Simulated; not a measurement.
# TlCl2: a trial structure relaxed, part 3 of 4

Where does TlCl2 go from the start given, structure listed in a database for this formula (I4_1/a, No. 88)?

DFT PBE, scalar-relativistic, plane waves, PAW. The steps go on from the part before.

### 4 Second relaxation

Contents of input.yaml:

```yaml
crystal:
  lattice:
    - [-3.5811608219, 3.5811608219, 8.0373159963]
    - [3.5811608219, -3.5811608219, 8.0373159963]
    - [3.5811608219, 3.5811608219, -8.0373159963]
  atoms:
    - { symbol: Tl, position: [0.25, 0.75, 0.5] }
    - { symbol: Tl, position: [0.5, 0.5, 0.0] }
    - { symbol: Tl, position: [0.75, 0.25, 0.5] }
    - { symbol: Tl, position: [0.0, 0.0, 0.0] }
    - { symbol: Cl, position: [0.8260291018, 0.4124748618, 0.9048687015] }
    - { symbol: Cl, position: [0.1624748618, 0.7576061603, 0.0864457599] }
    - { symbol: Cl, position: [0.6711604004, 0.0760291018, 0.9135542401] }
    - { symbol: Cl, position: [0.5076061603, 0.9211604004, 0.0951312985] }
    - { symbol: Cl, position: [0.2423938397, 0.3288395996, 0.4048687015] }
    - { symbol: Cl, position: [0.0788395996, 0.1739708982, 0.5864457599] }
    - { symbol: Cl, position: [0.5875251382, 0.4923938397, 0.4135542401] }
    - { symbol: Cl, position: [0.9239708982, 0.8375251382, 0.5951312985] }
basis:
  ecutwfc: 420
kpoints:
  mp_grid: { grid: [6, 6, 6] }
hamiltonian:
  xc: pbe
scf:
  occupations: { method: gaussian, width: 0.02 }
output:
  forces: true
  stress: true
  eigenvalues: true
  write_density: true
  write_potential: true
  elf: true
  volumetric_format: npy
relax:
  adjacent_minimum: "off"
  f_tol: 0.01
  max_steps: 80
  cell: { stress_tol: 0.05 }
```

Started as:

```sh
dft run input.yaml --threads 1 --pin off --max-ram 2560MiB --backend cpu --events-out ev --progress --plain --runs-dir out
```

The log of the run:

```text
Warning: RAYON_NUM_THREADS=1 ignored (pool sized by the plan → 1); use --threads N
Engine: dft, aarch64-unknown-linux-gnu
Pseudopotentials: kind: paw
Pseudopotential: Tl, paw, valence charge 13, recommended cutoff 420 eV (normal), Tl.paw
Pseudopotential: Cl, paw, valence charge 7, recommended cutoff 420 eV (normal), Cl.paw
Functional definition: PBE
  parameter kappa = 0.804
  parameter beta = 0.06672455060314922
  exchange = pbe_x(kappa = kappa, mu = beta*pi^2/3)
  correlation = pbe_c(beta = beta)
Crystal: 12 atoms, lattice volume = 412.305 Å³
Basis set: ecut = 420 eV, 8055 PW (Γ), exchange–correlation on 128×128×128 points (8 copies of the dense FFT grid, shifted against one another)
Bands: 66, of which v1, the nominal top of the filled ones, is band 54 counted from 1 (53 counted from 0)
Symmetry: 8 space group operations
Space group: I41/a (ITA 88), of the structure as read, at distance tolerance 7.4e-5 Å
k-points: 36 of 216
Non-local potential: Tl, projectors of the file, l = 0: 2, l = 1: 2, l = 2: 2, l = 3: 1
Non-local potential: Cl, projectors of the file, l = 0: 2, l = 1: 2, l = 2: 2
PAW form: soft (Blöchl's): semilocal exchange-correlation on the pseudo side does not see the compensation charge
PAW one-centre angular grid: Tl, 590 points (default); XC on 64 Gauss nodes
PAW one-centre angular grid: Cl, 110 points (default); XC on 64 Gauss nodes
Initial density: superposition of atomic densities (neutral atoms: chi_scale 0, normalization atom), corrected by the library's trained network
Initial wavefunctions: pseudopotential atomic-orbital guess
Functional: x = pbe(κ = 0.804, μ = 0.2195149727645171), c = pbe(β = 0.06672455060314922)
SCF iter   1: F=—  HF=-54422.493415 eV  |F-HF|=—  |Δ(HF+E_count)|=         —  Δρ=1.07e-3  dr2=2.39e-2  ethr=1.77e-3  ⟨swp⟩=6.2  Hψ=8888  notcnv=0  defer=15
preconditioner: auto → Resta (q_TF=auto, 2.182 Å⁻¹)  ε∞=3.6  [insulator: Δε(μ)=2.172 eV  Ē_g=11.786 eV  σ=0.020 eV  W_gap=1.00  n_scr=76 (ndim 8)  ℏωp=19.0 eV  f_vac=0.129  D(μ)=0.00/eV (n_scr^D=0)  ε∞_Penn≈3.6]
SCF iter   2: F=—  HF=-54422.493057 eV  |F-HF|=—  |Δ(HF+E_count)|=   3.58e-4  Δρ=5.65e-4  dr2=4.93e-3  ethr=2.21e-5  ⟨swp⟩=2.1  Hψ=4970  notcnv=0  defer=144
SCF iter   3: F=—  HF=-54422.491683 eV  |F-HF|=—  |Δ(HF+E_count)|=   1.37e-3  Δρ=1.88e-4  dr2=3.65e-4  ethr=4.56e-6  ⟨swp⟩=2.0  Hψ=3320  notcnv=0  defer=144
SCF iter   4: F=—  HF=-54422.491642 eV  |F-HF|=—  |Δ(HF+E_count)|=   4.11e-5  Δρ=6.37e-5  dr2=3.07e-5  ethr=3.38e-7  ⟨swp⟩=2.0  Hψ=3168  notcnv=0  defer=144
SCF iter   5: F=—  HF=-54422.491768 eV  |F-HF|=—  |Δ(HF+E_count)|=   1.26e-4  Δρ=2.11e-5  dr2=2.12e-6  ethr=2.84e-8  ⟨swp⟩=2.0  Hψ=3888  notcnv=0  defer=144
SCF iter   6: F=-54422.491770 eV  HF=-54422.491770 eV  |F-HF|=1.28e-7  |Δ(HF+E_count)|=   1.97e-6  Δρ=4.09e-6  dr2=9.33e-8  ethr=9.26e-11  ⟨swp⟩=13.3  Hψ=19259  notcnv=0
SCF 1 converged in 6 iterations: F = -54422.491770 eV  dr2 = 9.33e-8
relax step   1: F+E_penalty+E_count = -54422.49177001 eV  Δ(F+E_penalty+E_count) = +0.000e0 eV  max|allowed force component| = 1.258e-3 eV/Å  Δτ_max = 0.0000 Å  P = -0.009 GPa  Ω = 412.305 Å³  (6 SCF iters, dr2 threshold 1.00e-7 eV, accepted)
Initial density: handed on by an earlier stage of this run
Initial wavefunctions: pseudopotential atomic-orbital guess (no wavefunctions were taken with the density)
iter 1 solved again at ethr=5.89e-8 eV; its pass at ethr=3.10e-3 eV (dr2=6.36e-5 eV) is discarded
SCF iter   1: F=—  HF=-54422.491653 eV  |F-HF|=—  |Δ(HF+E_count)|=         —  Δρ=4.17e-6  dr2=9.98e-8  ethr=5.89e-8  ⟨swp⟩=3.2  Hψ=16770  notcnv=0
preconditioner: auto → Resta (q_TF=auto, 2.182 Å⁻¹)  ε∞=3.6  [insulator: Δε(μ)=2.222 eV  Ē_g=11.775 eV  σ=0.020 eV  W_gap=1.00  n_scr=76 (ndim 8)  ℏωp=19.0 eV  f_vac=0.129  D(μ)=0.00/eV (n_scr^D=0)  ε∞_Penn≈3.6]
SCF iter   2: F=—  HF=-54422.491770 eV  |F-HF|=—  |Δ(HF+E_count)|=   1.17e-4  Δρ=2.45e-6  dr2=3.33e-8  ethr=9.24e-11  ⟨swp⟩=2.1  Hψ=4322  notcnv=0
SCF iter   3: F=—  HF=-54422.491770 eV  |F-HF|=—  |Δ(HF+E_count)|=   7.05e-8  Δρ=8.05e-7  dr2=4.57e-9  ethr=3.08e-11  ⟨swp⟩=2.0  Hψ=3309  notcnv=0
SCF iter   4: F=—  HF=-54422.491770 eV  |F-HF|=—  |Δ(HF+E_count)|=   7.70e-9  Δρ=1.47e-7  dr2=1.76e-10  ethr=4.23e-12  ⟨swp⟩=2.0  Hψ=4032  notcnv=0
SCF iter   5: F=-54422.491770 eV  HF=-54422.491770 eV  |F-HF|=2.18e-11  |Δ(HF+E_count)|=  1.02e-10  Δρ=5.59e-8  dr2=1.54e-11  ethr=1.00e-12  ⟨swp⟩=6.6  Hψ=11559  notcnv=0
SCF 2 converged in 5 iterations: F = -54422.491770 eV  dr2 = 1.54e-11
relax step   2: F+E_penalty+E_count = -54422.49177004 eV  Δ(F+E_penalty+E_count) = -3.320e-8 eV  max|allowed force component| = 1.257e-3 eV/Å  Δτ_max = 0.0000 Å  P = -0.009 GPa  Ω = 412.305 Å³  stress off target by 1.28e-2 GPa  SCF on the basis re-selected at this cell (its energy is not comparable with the rows above)  (5 SCF iters)
basis re-selected at this cell: Δ(F+E_penalty+E_count) = -3.320e-8 eV, ΔP = +0.000 GPa vs the last step (what re-selecting the basis moved, of the pressure what is left beyond the Pulay correction that the steps carried, after the strain that the cell walked since its last selection, with what the two solves' SCF thresholds leave and, on support functions, any second-order correction that the steps lacked; it is no measure of the basis error at this ecutwfc). This SCF's stress stands 1.28e-2 GPa from its target on what of the cell is left free (relax.cell.stress_tol is 5.00e-2 GPa) and its largest allowed force component is 1.26e-3 eV/Å (relax.f_tol is 1.00e-2 eV/Å): within both
SCF converged after 5 iterations
Free energy (F): -54422.491770 eV
Harris-Foulkes:  -54422.491770 eV  (|F-HF|=2.18e-11)
Internal energy: -54422.491770 eV  (E = F + TS)
E sigma→0 (E₀):  -54422.491770 eV
Fermi energy:    2.193415 eV
--- Per-component energies (eV) ---
  E_band       = -542.586825
  E_kinetic    = 2619.607584
  E_local      = -7457.334891  (includes V_loc(G=0)·N_el)
  E_nonlocal   = 1501.523227
  E_hartree    = 2703.074035
  E_xc         = -1768.072428
  E_vxc        = -1528.848148  (∫ρ·V_xc dr)
  E_paw        = -45942.673402  (= ΣΔE_a)
  E_vpaw       = -1083.683424  (= ΣTr[D̂ρ^β])
  E_aug_tail   = 0.000863  (compensation charges beyond the density's cutoff)
  E_ewald      = -6078.616757
  E_smearing   = -0.000000  (= −TS)
  E_closure    = -0.000000  (closes the sum)
  Σ components = -54422.491770   (vs F -54422.491770, Δ=0.00e0)
--- Forces (eV/Å), atoms counted from 1 ---
  atom   1  Tl    -0.00000000     0.00000000     0.00000000
  atom   2  Tl    -0.00000000     0.00000000     0.00000000
  atom   3  Tl     0.00000000     0.00000000     0.00000000
  atom   4  Tl     0.00000000    -0.00000000     0.00000000
  atom   5  Cl     0.00016631    -0.00125657    -0.00084864
  atom   6  Cl     0.00125657     0.00016631    -0.00084864
  atom   7  Cl    -0.00125657    -0.00016631    -0.00084864
  atom   8  Cl    -0.00016631     0.00125657    -0.00084864
  atom   9  Cl     0.00016631    -0.00125657     0.00084864
  atom  10  Cl     0.00125657     0.00016631     0.00084864
  atom  11  Cl    -0.00125657    -0.00016631     0.00084864
  atom  12  Cl    -0.00016631     0.00125657     0.00084864
  max |Σ_I F_I| component: 1.95e-18 eV/Å
--- Stress (GPa, compression-positive) ---
       -0.012840       0.000000       0.000000
       -0.000000      -0.012840       0.000000
        0.000000       0.000000      -0.000165
  P = ⅓ Tr σ = -0.0086 GPa (-0.086 kbar)
--- Band table (eV; the first three rows and the last of 36) ---
  k-point 0: bands = ["-12.3389", "-12.1583", "-12.0974", "-12.0974", "-12.0772", "-12.0609", "-12.0571", "-12.0571", "-8.6953", "-8.6948", "-8.6942", "-8.6936", "-8.6165", "-8.6073", "-8.6073", "-8.5992", "-8.5992", "-8.5539", "-7.7371", "-7.7363", "-7.7359", "-7.7359", "-7.7311", "-7.7287", "-7.7283", "-7.7279", "-7.7279", "-7.7101", "-4.0407", "-3.9041", "-2.3963", "-1.4025", "-1.1208", "-1.1208", "-1.0366", "-0.8132", "-0.6616", "-0.6616", "-0.0331", "-0.0144", "0.0124", "0.0124", "0.2349", "0.2349", "0.2984", "0.2999", "0.2999", "0.4373", "0.4928", "0.6564", "0.6682", "0.8050", "0.8050", "1.0464", "3.6936", "3.8794", "6.3143", "6.6503", "6.6503", "6.8481", "6.8566", "6.8566", "8.3642", "8.3642", "8.4986", "8.5825"]
  k-point 1: bands = ["-12.3149", "-12.1467", "-12.1069", "-12.1045", "-12.0978", "-12.0725", "-12.0589", "-12.0440", "-8.6951", "-8.6947", "-8.6942", "-8.6938", "-8.6150", "-8.6097", "-8.6051", "-8.6042", "-8.5966", "-8.5556", "-7.7403", "-7.7375", "-7.7370", "-7.7364", "-7.7301", "-7.7297", "-7.7278", "-7.7268", "-7.7251", "-7.7111", "-3.9607", "-3.9124", "-2.3994", "-1.7437", "-1.0449", "-1.0373", "-1.0059", "-0.8177", "-0.7012", "-0.5803", "-0.1469", "-0.0057", "0.0181", "0.0574", "0.2379", "0.2576", "0.2612", "0.3287", "0.4186", "0.4688", "0.5485", "0.6064", "0.6671", "0.7777", "0.8570", "1.0691", "3.6399", "3.7431", "6.1376", "6.7222", "6.7403", "6.8384", "6.9006", "6.9599", "8.2135", "8.2381", "8.3731", "8.7405"]
  k-point 2: bands = ["-12.2556", "-12.1480", "-12.1200", "-12.1125", "-12.0976", "-12.0903", "-12.0768", "-12.0493", "-8.6949", "-8.6946", "-8.6942", "-8.6940", "-8.6132", "-8.6130", "-8.6113", "-8.6011", "-8.5876", "-8.5627", "-7.7424", "-7.7392", "-7.7377", "-7.7372", "-7.7297", "-7.7295", "-7.7275", "-7.7253", "-7.7230", "-7.7168", "-3.9054", "-3.8352", "-2.4127", "-2.2171", "-0.9650", "-0.9447", "-0.8205", "-0.7124", "-0.7105", "-0.4522", "-0.1295", "-0.0062", "0.0104", "0.0628", "0.1739", "0.2748", "0.3184", "0.3612", "0.4150", "0.4380", "0.5132", "0.5446", "0.6567", "0.6958", "0.9040", "1.0298", "3.5621", "3.5902", "6.1559", "6.7760", "6.8337", "6.9236", "6.9531", "7.0139", "8.1613", "8.1976", "8.3777", "8.5506"]
  k-point 35: bands = ["-12.2612", "-12.2612", "-12.1043", "-12.1043", "-12.0576", "-12.0576", "-12.0501", "-12.0501", "-8.6972", "-8.6972", "-8.6922", "-8.6922", "-8.6230", "-8.6230", "-8.5853", "-8.5853", "-8.5826", "-8.5826", "-7.7412", "-7.7412", "-7.7380", "-7.7380", "-7.7277", "-7.7277", "-7.7227", "-7.7227", "-7.7196", "-7.7196", "-3.9374", "-3.9374", "-2.1076", "-2.1076", "-1.0716", "-1.0716", "-0.8555", "-0.8555", "-0.7332", "-0.7332", "-0.2573", "-0.2573", "0.1381", "0.1381", "0.3177", "0.3177", "0.3314", "0.3314", "0.5475", "0.5475", "0.5636", "0.5636", "0.8063", "0.8063", "0.9423", "0.9423", "3.5503", "3.5503", "6.1906", "6.1906", "6.6560", "6.6560", "7.2826", "7.2826", "8.4859", "8.4859", "8.5029", "8.5029"]
--- Relaxed structure (1 steps of the walk, 1 accepted, 1 SCFs on fresh bases) ---
  F+E_penalty+E_count = -54422.49177004 eV   max|allowed force component| = 1.257e-3 eV/Å   (the final SCF, on the basis selected at the relaxed cell)
  cell:  # Å, volume = 412.3051 Å³
    - [-3.5811608219, 3.5811608219, 8.0373159963]
    - [3.5811608219, -3.5811608219, 8.0373159963]
    - [3.5811608219, 3.5811608219, -8.0373159963]
  atoms:
    - { symbol: Tl, position: [0.24999999999999997, 0.75, 0.49999999999999994] }
    - { symbol: Tl, position: [0.5, 0.5, 0.0] }
    - { symbol: Tl, position: [0.75, 0.24999999999999997, 0.49999999999999994] }
    - { symbol: Tl, position: [0.0, 0.0, 0.0] }
    - { symbol: Cl, position: [0.8260291018499999, 0.41247486177500003, 0.9048687014749999] }
    - { symbol: Cl, position: [0.1624748617750001, 0.7576061603000002, 0.08644575992500003] }
    - { symbol: Cl, position: [0.671160400375, 0.07602910185000002, 0.913554240075] }
    - { symbol: Cl, position: [0.5076061603000002, 0.921160400375, 0.09513129852500007] }
    - { symbol: Cl, position: [0.2423938397, 0.32883959962500003, 0.404868701475] }
    - { symbol: Cl, position: [0.07883959962499992, 0.17397089814999994, 0.586445759925] }
    - { symbol: Cl, position: [0.587525138225, 0.4923938397, 0.41355424007499997] }
    - { symbol: Cl, position: [0.92397089815, 0.837525138225, 0.595131298525] }
```

Wall time 2.6 min (1 thread of Arm Neoverse V1, shared host); peak memory 1 GiB.

Step by step:

```
step  energy from step 1 (eV/cell)  largest force component (eV/Å)  pressure (GPa)  volume (Å³)
   1                        0.0000                          0.0013           -0.01       412.31
   2                        0.0000                          0.0013           -0.01       412.31
```

Step 1 is the start. Step 2 repeats the geometry before it on a plane-wave basis chosen anew for that cell, so its energy need not be comparable with the rows above.

Lengths and angles in the start's conventional setting:

|  | before | after | change |
| --- | --- | --- | --- |
| a (Å) | 7.162 | 7.162 | 0.0 % |
| b (Å) | 7.162 | 7.162 | 0.0 % |
| c (Å) | 16.075 | 16.075 | 0.0 % |
| volume (Å³/atom) | 34.36 | 34.36 | 0.0 % |
| shortest distance (Å) | 2.487 | 2.487 | 0.0 % |
| space group (0.01 Å) | I4_1/a | I4_1/a | same |

The run keeps the 8 symmetry operations of the start, so it could not have lowered the symmetry.

Axes a, b and c in the maps are those of this run's conventional cell (a, b, c = 7.162, 7.162, 16.075 Å).

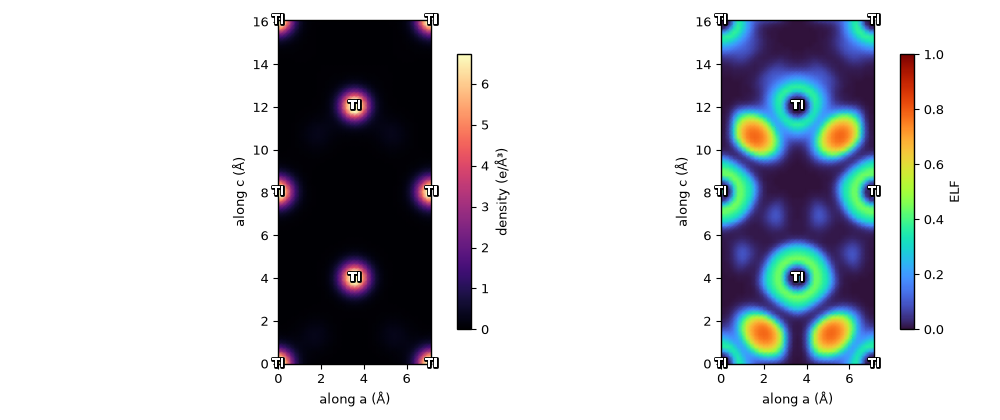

Density (left) and ELF (right) in a lattice plane of the grid's cell (edges 7.16 and 16.07 Å, at 0.000 of the third edge), which holds Tl. Only atoms in the plane are labelled; the density scale stops at 6.72 e/Å³. Both are smooth fields of the valence electrons: close to the nuclei they are not physical.

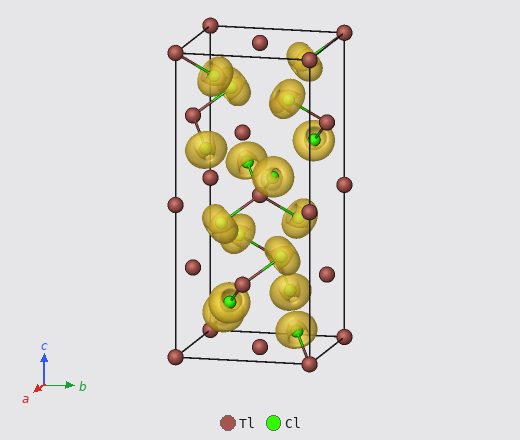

Surface of ELF = 0.84, drawn in one cell.

The highest ELF values outside the cores: 0.90 beside Cl, off the lines to its neighbours, 0.8 Å from Cl.

[end of part 3 of 4]
